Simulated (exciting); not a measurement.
**A series of single points on AgBr**

System: AgBr (Fm-3m, 2 atoms in the cell).
Method: Kohn-Sham DFT of a periodic cell, PBE, all-electron LAPW+lo, shipped species files, no spin polarisation (exciting sodium).

The 7 runs differ only in the geometry, by an even scaling of the cell at fixed fractional positions. The structure derives from an entry of the Crystallography Open Database.

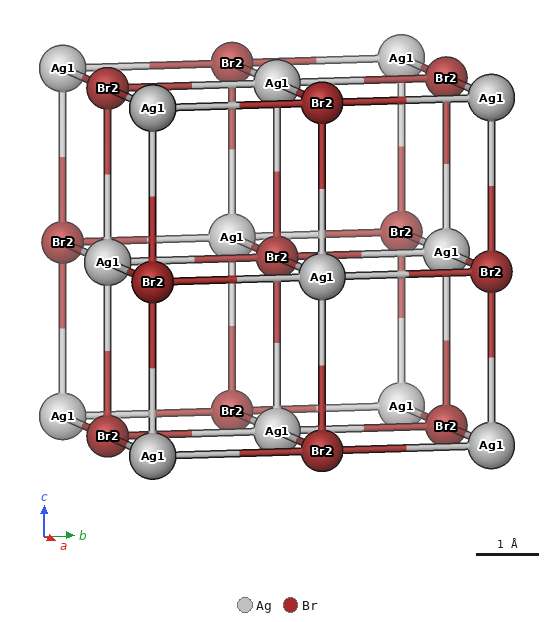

Figure 1. The structure of run 4 (ball-and-stick view of the cell 4 times as large as that of the calculation, set on its symmetry axes, seen slightly off an axis; atoms are numbered from 1 in the order of the input).

### Input of run 4
```
<input>
  <title>AgBr</title>
  <structure speciespath="./" tshift="false">
    <crystal scale="1">
      <basevect>0.000000000000 5.423797436595 5.423797436595</basevect>
      <basevect>5.423797436595 0.000000000000 5.423797436595</basevect>
      <basevect>5.423797436595 5.423797436595 0.000000000000</basevect>
    </crystal>
    <species speciesfile="Ag.xml" rmt="2.3">
      <atom coord="0.000000000000 0.000000000000 0.000000000000"/>
    </species>
    <species speciesfile="Br.xml" rmt="2">
      <atom coord="0.500000000000 0.500000000000 0.500000000000"/>
    </species>
  </structure>
  <groundstate do="fromscratch" ngridk="8 8 8" rgkmax="9" gmaxvr="14" lmaxapw="10" lmaxmat="10" lmaxvr="8" xctype="GGA_PBE" stype="Fermi Dirac" swidth="0.00183747" nempty="14" ValenceRelativity="iora*" epsengy="1e-05" epspot="1e-05" maxscl="60" tforce="true" outputlevel="normal"/>
</input>
```

Command:
```bash
OMP_NUM_THREADS=1 exciting_smp
```

Lattice vectors (Å) and fractional positions of run 4:
```
   0.000000    2.870150    2.870150
   2.870150    0.000000    2.870150
   2.870150    2.870150    0.000000
Ag  0.000000  0.000000  0.000000
Br  0.500000  0.500000  0.500000
```

Run 2 has the same physical settings and fractional positions; its lattice vectors (Å) are:
```
   0.000000    2.831359    2.831359
   2.831359    0.000000    2.831359
   2.831359    2.831359    0.000000
```

### Results, with one run withheld

| run | volume per atom (Å³) | free energy per atom, from the lowest run given (meV) | gap on the mesh (eV) |
| --- | --- | --- | --- |
| 1 | 22.225 | 45.26 | 0.68 |
| 2 | 22.698 | ? | ? |
| 3 | 23.171 | 17.41 | 0.67 |
| 4 | 23.644 | 8.92 | 0.68 |
| 5 | 24.116 | 3.42 | 0.68 |
| 6 | 24.589 | 0.55 | 0.69 |
| 7 | 25.062 | 0.00 | 0.70 |

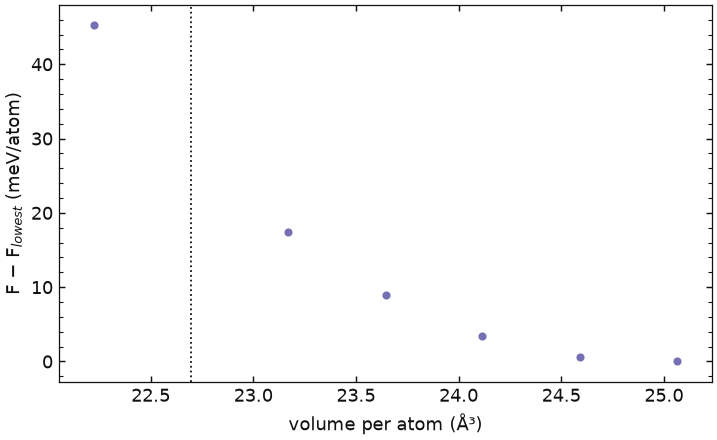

Figure 2. Free energy per atom of the runs given; the dotted line marks run 2.

Fit the runs given and predict run 2.

A cubic polynomial in V^(−2/3) (the Birch–Murnaghan form), fitted to the 6 runs given, misses them by at most 0.01 meV per atom. With x = V^(−2/3) − 0.12096 Å⁻², it reads F = 7.1604 + 3829.8 x + 5.2433e+05 x² + 4.3827e+06 x³ (meV per atom). At run 2 it gives 29.37 meV per atom, and the run itself gives 29.50. The fit has its minimum at 24.948 Å³ per atom, where V d²F/dV² gives 37.1 GPa: the bulk modulus at this level, since symmetry fixes the shape and the positions.

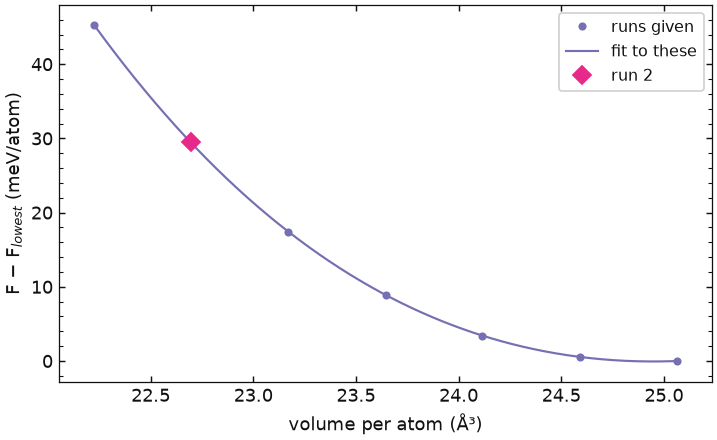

Figure 3. The fit and the withheld run.

### Some lines of the output (run 2)
```
[...]
 Total energy                               :     -7923.97638116
 Fermi energy                               :         0.20147096
 DOS at Fermi energy (states/Ha/cell)       :         0.02100908
 Absolute change in total energy   (target) :  0.156702E-03  ( 0.100000E-04)
 Total energy                               :     -7923.97642851
 DOS at Fermi energy (states/Ha/cell)       :         0.02100917
 Absolute change in total energy   (target) :  0.473522E-04  ( 0.100000E-04)
 Total energy                               :     -7923.97643206
 Fermi energy                               :         0.20147097
 DOS at Fermi energy (states/Ha/cell)       :         0.02100912
 Absolute change in total energy   (target) :  0.354918E-05  ( 0.100000E-04)
 Total energy                               :     -7923.97643141
 Absolute change in total energy   (target) :  0.655508E-06  ( 0.100000E-04)
 Total energy                               :     -7923.97643143
```

Wall times with 2 atoms in the input: PBE equation of state (6 runs), 2.7 to 3.6 min each; PBE single point, 3 min. They ran on one thread of Arm Neoverse V1. This isn't a like-for-like benchmark. The hosts were shared with other jobs.
